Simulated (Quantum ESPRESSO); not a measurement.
## Single-point calculation, with input and output: Rh

Rh (Fm-3m, 1 atom in the cell), computed with Kohn-Sham DFT of a periodic cell, r2SCAN, SG15 PBE 1.2, no spin polarisation (Quantum ESPRESSO 7.5).

The structure derives from an entry of the Crystallography Open Database. The volume is scaled by 1.04.

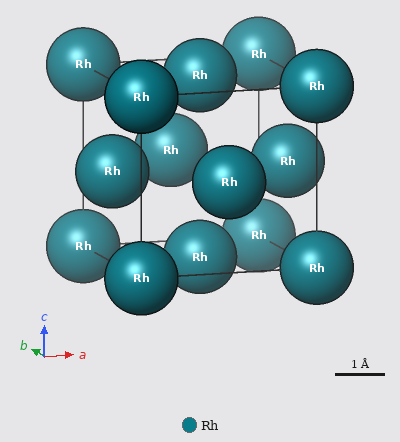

Fig. 1: The input geometry (spheres-only view of the cell 4 times as large as that of the calculation, set on its symmetry axes, seen slightly off an axis). An atom can appear more than once, as a periodic image.

Results in brief:

```json
{"quantity": "outcome", "value": "converged"}
{"quantity": "space group (tolerance 0.01 Å)", "value": "Fm-3m (225)"}
{"quantity": "electrons treated", "value": "17"}
{"quantity": "free energy", "value": "−2953.5985 eV"}
{"quantity": "Fermi energy", "value": "22.025 eV"}
{"quantity": "gap on the k-point mesh", "value": "none (metallic)"}
{"quantity": "pressure", "value": "−11.02 GPa"}
{"quantity": "hardware", "value": "4 threads of Arm Neoverse N1, 54 GiB of memory available, shared host"}
{"quantity": "wall time", "value": "82 s (CPU time 5.5 min)"}
{"quantity": "peak memory", "value": "0.28 GiB"}
```

Notes:

Further notes kept with the run: potentials made for another functional. Points of doubt noted for this run: coarse mesh; potentials made for another functional. The cell is under a tension of 11.0 GPa at this level, so it is not at its volume of zero pressure.

The input:
```
&CONTROL
  calculation = 'scf'
  prefix = 'pwscf'
  outdir = './tmp'
  pseudo_dir = './pseudo'
  tstress = .true.
  disk_io = 'nowf'
/
&SYSTEM
  ibrav = 0
  nat = 1
  ntyp = 1
  ecutwfc = 70
  nbnd = 15
  input_dft = 'r2scan'
  occupations = 'smearing'
  smearing = 'fd'
  degauss = 0.00367493
  nosym = .true.
  nr1 = 32
  nr2 = 32
  nr3 = 32
/
&ELECTRONS
  conv_thr = 1d-08
  electron_maxstep = 120
  mixing_beta = 0.5
/
ATOMIC_SPECIES
Rh   102.9055 Rh_ONCV_PBE-1.2.upf
CELL_PARAMETERS angstrom
   0.0000000000    1.9228245745    1.9228245745
   1.9228245745    0.0000000000    1.9228245745
   1.9228245745    1.9228245745    0.0000000000
ATOMIC_POSITIONS crystal
Rh     0.0000000000    0.0000000000    0.0000000000
K_POINTS automatic
9 9 9 0 0 0
```

Launched with:
```bash
OMP_NUM_THREADS=1 mpirun -n 4 pw.x -nk 4 -in pw.in > pw.out
```

Output:
```
This program is part of the open-source Quantum ESPRESSO suite
     for quantum simulation of materials; please cite
         "P. Giannozzi et al., J. Phys.:Condens. Matter 21 395502 (2009);
         "P. Giannozzi et al., J. Phys.:Condens. Matter 29 465901 (2017);
         "P. Giannozzi et al., J. Chem. Phys. 152 154105 (2020);
          URL
     in publications or presentations arising from this work. More details at

     IMPORTANT: XC functional enforced from input :
     Exchange-correlation= R2SCAN
                           (   0   0   0   0   0 497 498)
     Any further DFT definition will be discarded
     Please, verify this is what you really want

     K-points division:     npool     =       4
     Subspace diagonalization in iterative solution of the eigenvalue problem:
     a serial algorithm will be used

     G-vector sticks info
     --------------------
     sticks:   dense  smooth     PW     G-vecs:    dense   smooth      PW
     Sum         511     511    163                 7631     7631    1459

     Using Slab Decomposition

     bravais-lattice index     =            0
     lattice parameter (alat)  =       5.1387  a.u.
     unit-cell volume          =      95.9501 (a.u.)^3
     number of atoms/cell      =            1
     number of atomic types    =            1
     number of electrons       =        17.00
     number of Kohn-Sham states=           15
     kinetic-energy cutoff     =      70.0000  Ry
     charge density cutoff     =     280.0000  Ry
     scf convergence threshold =      1.0E-08
     mixing beta               =       0.5000
     number of iterations used =            8  plain     mixing
     Exchange-correlation= R2SCAN
                           (   0   0   0   0   0 497 498)

     celldm(1)=   5.138703  celldm(2)=   0.000000  celldm(3)=   0.000000
     celldm(4)=   0.000000  celldm(5)=   0.000000  celldm(6)=   0.000000

     crystal axes: (cart. coord. in units of alat)
               a(1) = (   0.000000   0.707107   0.707107 )
               a(2) = (   0.707107   0.000000   0.707107 )
               a(3) = (   0.707107   0.707107   0.000000 )

     reciprocal axes: (cart. coord. in units 2 pi/alat)
               b(1) = ( -0.707107  0.707107  0.707107 )
               b(2) = (  0.707107 -0.707107  0.707107 )
               b(3) = (  0.707107  0.707107 -0.707107 )

     PseudoPot. # 1 for Rh read from file:
     Rh_ONCV_PBE-1.2.upf
     Pseudo is Norm-conserving, Zval = 17.0
     Generated using ONCVPSP code by D. R. Hamann
     Using radial grid of  602 points,  6 beta functions with:
                l(1) =   0
                l(2) =   0
                l(3) =   1
                l(4) =   1
                l(5) =   2
                l(6) =   2

     atomic species   valence    mass     pseudopotential
     Rh               17.00   102.90550     Rh( 1.00)

     No symmetry found

   Cartesian axes

     site n.     atom                  positions (alat units)
         1        Rh     tau(   1) = (   0.0000000   0.0000000   0.0000000  )

     number of k points=   365  Fermi-Dirac smearing, width (Ry)=  0.0037

     Number of k-points >= 100: set verbosity='high' to print them.

     Dense  grid:     7631 G-vectors     FFT dimensions: (  32,  32,  32)

     WARNING: libxc functional with ID  497 depends
      on external parameters: check the user_guide of
      QE if you need to modify them or to check their
      default values.

     WARNING: libxc functional with ID  498 depends
      on external parameters: check the user_guide of
      QE if you need to modify them or to check their
      default values.

     Initial potential from superposition of free atoms

     starting charge      16.9481, renormalised to      17.0000
     Starting wfcs are random

     Self-consistent Calculation

     iteration #  1     ecut=    70.00 Ry     beta= 0.50
     Davidson diagonalization with overlap
     ethr =  1.00E-02,  avg # of iterations =  7.4

     total energy              =    -217.04357430 Ry
     estimated scf accuracy    <      10.52182620 Ry

     iteration #  2     ecut=    70.00 Ry     beta= 0.50
     Davidson diagonalization with overlap
     ethr =  1.00E-02,  avg # of iterations =  1.0

     total energy              =    -217.08411941 Ry
     estimated scf accuracy    <       2.39034321 Ry

     iteration #  3     ecut=    70.00 Ry     beta= 0.50
     Davidson diagonalization with overlap
     ethr =  1.00E-02,  avg # of iterations =  1.0

     total energy              =    -217.08539176 Ry
     estimated scf accuracy    <       0.01453316 Ry

     iteration #  4     ecut=    70.00 Ry     beta= 0.50
     Davidson diagonalization with overlap
     ethr =  8.55E-05,  avg # of iterations =  1.7

     total energy              =    -217.08548066 Ry
     estimated scf accuracy    <       0.00016522 Ry

     iteration #  5     ecut=    70.00 Ry     beta= 0.50
     Davidson diagonalization with overlap
     ethr =  9.72E-07,  avg # of iterations =  3.9

     total energy              =    -217.08548558 Ry
     estimated scf accuracy    <       0.00000707 Ry

     iteration #  6     ecut=    70.00 Ry     beta= 0.50
     Davidson diagonalization with overlap
     ethr =  4.16E-08,  avg # of iterations =  1.6

     total energy              =    -217.08548598 Ry
     estimated scf accuracy    <       0.00000057 Ry

     iteration #  7     ecut=    70.00 Ry     beta= 0.50
     Davidson diagonalization with overlap
     ethr =  3.34E-09,  avg # of iterations =  1.8

     total energy              =    -217.08548601 Ry
     estimated scf accuracy    <       0.00000004 Ry

     iteration #  8     ecut=    70.00 Ry     beta= 0.50
     Davidson diagonalization with overlap
     ethr =  2.63E-10,  avg # of iterations =  1.7

     End of self-consistent calculation

     Number of k-points >= 100: set verbosity='high' to print the bands.

     the Fermi energy is    22.0246 ev

!    total energy              =    -217.08548602 Ry
     estimated scf accuracy    <          1.7E-09 Ry
     smearing contrib. (-TS)   =      -0.00079953 Ry
     internal energy E=F+TS    =    -217.08468649 Ry

     The total energy is F=E-TS. E is the sum of the following terms:
     one-electron contribution =     -48.04560220 Ry
     hartree contribution      =      35.23279304 Ry
     xc contribution           =     -21.94294391 Ry
     ewald contribution        =    -182.32893342 Ry

     convergence has been achieved in   8 iterations

     Computing stress (Cartesian axis) and pressure

          total   stress  (Ry/bohr**3)                   (kbar)     P=     -110.25
  -0.00074945   0.00000000  -0.00000000         -110.25        0.00       -0.00
   0.00000000  -0.00074943   0.00000001            0.00     -110.25        0.00
  -0.00000000   0.00000001  -0.00074943           -0.00        0.00     -110.24

=------------------------------------------------------------------------------=
   JOB DONE.
=------------------------------------------------------------------------------=
```

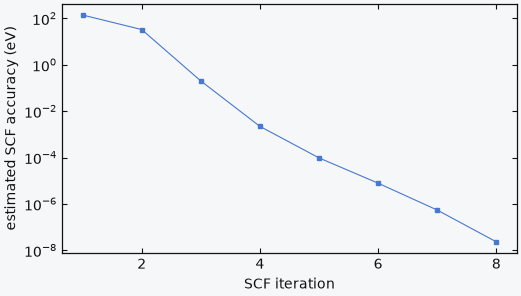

Fig. 2: Convergence of the self-consistent field: estimated SCF accuracy against the iteration. The field takes 8 iterations in all.
